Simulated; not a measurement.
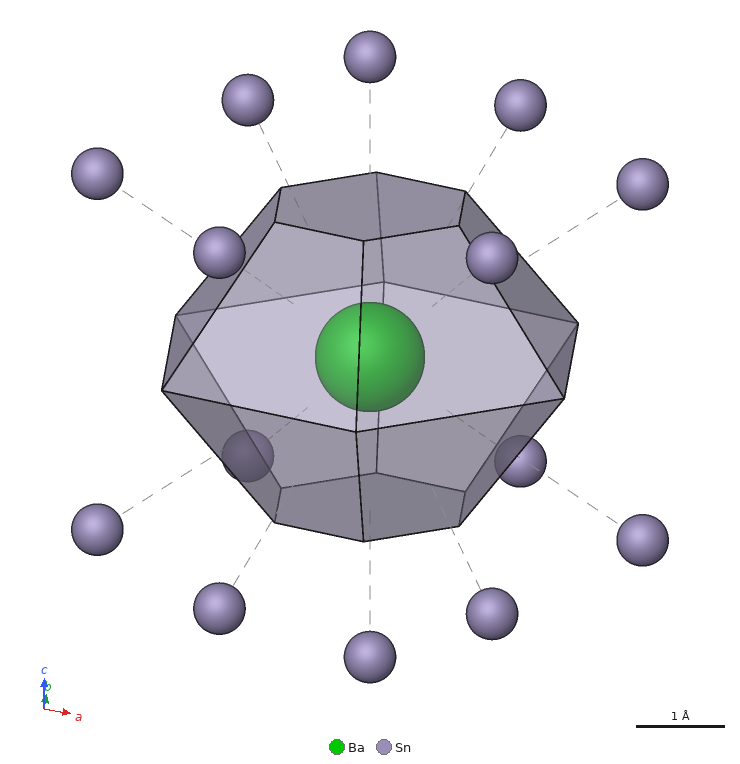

The polyhedron is the computed Voronoi (Dirichlet) cell of the central atom: each face lies in the plane that bisects the line to a neighbour. Central atom: Ba (1b) in BaSn5; faces take the colour of the neighbour behind them. Origin: the geometry relaxed with DFT r2SCAN, scalar-relativistic, plane waves, PAW.

BaSn5, space group P6/mmm (No. 191), a = 5.397 Å, b = 5.397 Å, c = 7.235 Å, α = 90.00°, β = 90.00°, γ = 120.00°

```tsv
site	Wyckoff	x	y	z
Ba	1b	0.0000	0.0000	0.5000
Sn1	4h	0.6667	0.3333	0.7966
Sn2	1a	0.0000	0.0000	0.0000
```

**Give the Voronoi index ⟨n3,n4,n5,n6,…⟩ (numbers of faces with 3, 4, 5, 6 … edges).**

14 faces, index ⟨0,12,0,2⟩.

**What is the volume of this Voronoi cell?**

36.7 Å³, against a mean of 30.4 Å³ per atom in this structure.

**Which neighbours share a face with the central atom?**

14 Sn (100 % of the solid angle).

Time and hardware: a run of the r2SCAN cell relaxation behind this (6 atoms in its input) took 4.7 min (wall time) on one thread of Arm Neoverse V1. The host was shared, so the time is rough. The program was a development build.
